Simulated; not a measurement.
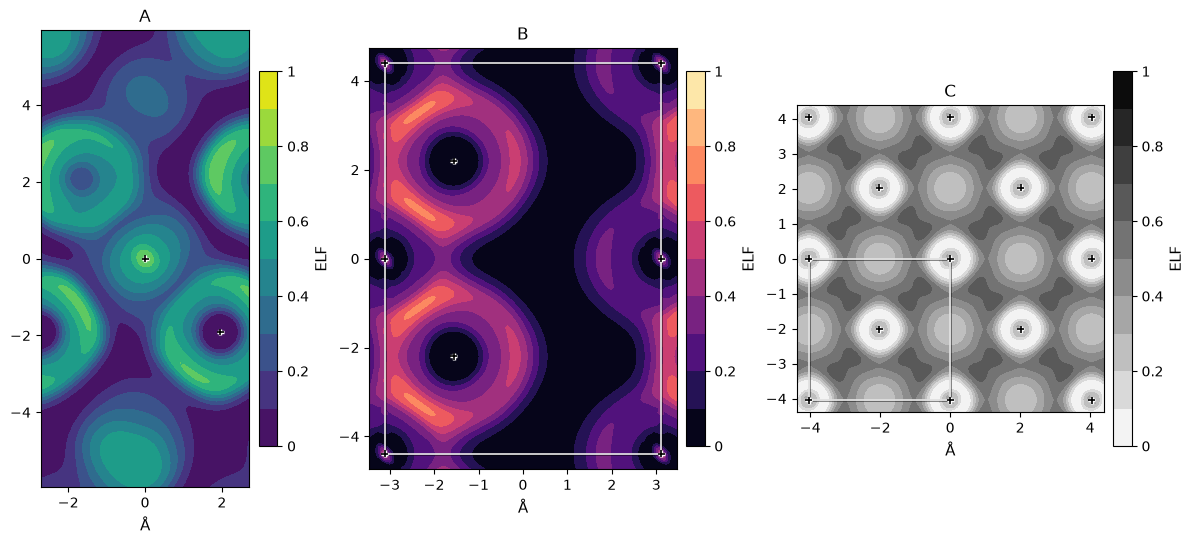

The ELF of 3 systems, each on a plane through atoms (crosses mark nuclei in the plane).

Theory: DFT PBE, scalar-relativistic, plane waves, PAW.

System 1: HgTe, the (011̄) plane of the conventional cell. Space group P3₂21; a cell that goes back to a database of computed crystals (as listed there, or changed since), not necessarily the ambient phase; started from the database_154 prototype, which need not be the ambient phase.

```
Hg Te
1.0
     4.73162    0.00000    0.00000
    -2.36581    4.09771    0.00000
     0.00000    0.00000   10.42061
Hg Te
3 3
Direct
  0.68384 0.68384 0.00000
  0.31616 0.00000 0.66667
  0.00000 0.31616 0.33333
  0.51222 0.51222 0.50000
  0.48778 0.00000 0.16667
  0.00000 0.48778 0.83333
```

System 2: Al, the (010) plane of the conventional cell. Space group Fm-3m; a cell that goes back to a database of computed crystals (as listed there, or changed since), not necessarily the ambient phase; computed without spin polarisation.

```
CELL_PARAMETERS angstrom
4.04162 0.00000 0.00000
0.00000 4.04162 0.00000
0.00000 0.00000 4.04162
ATOMIC_POSITIONS crystal
Al 0.00000 0.00000 0.00000
Al 0.50000 0.50000 0.00000
Al 0.50000 0.00000 0.50000
Al 0.00000 0.50000 0.50000
```

System 3: GaSb, the (011) plane of the conventional cell. Space group F-43m.

Which map belongs to which system?

Answer. Panel A is system 1, HgTe: the plane holds Hg and Te. Hg–Te (2.74 Å): the ELF is about 0.50 at the midpoint and 0.30 at its lowest between the atoms: no shared electron pair shows on this line. Panel B is system 3, GaSb: the plane holds Ga and Sb. Ga–Sb (2.69 Å): the ELF peaks at about 0.70 between the atoms. Panel C is system 2, Al: the plane holds Al. Al–Al (2.86 Å): the ELF peaks at about 0.65 between the atoms.

Timing: 3 timed runs behind this (PBE cell relaxation) took 1.4 to 37 s of wall time each, on 1 to 4 threads of AMD EPYC 9R45 (Zen 5) or Arm Neoverse V2. Launch command of the longest: `dft run input.yaml --threads 1 --pin off --max-ram 2560MiB --backend cpu --events-out ev --progress --plain --runs-dir out`. The hosts were shared, so the times are rough. The program was a development build.
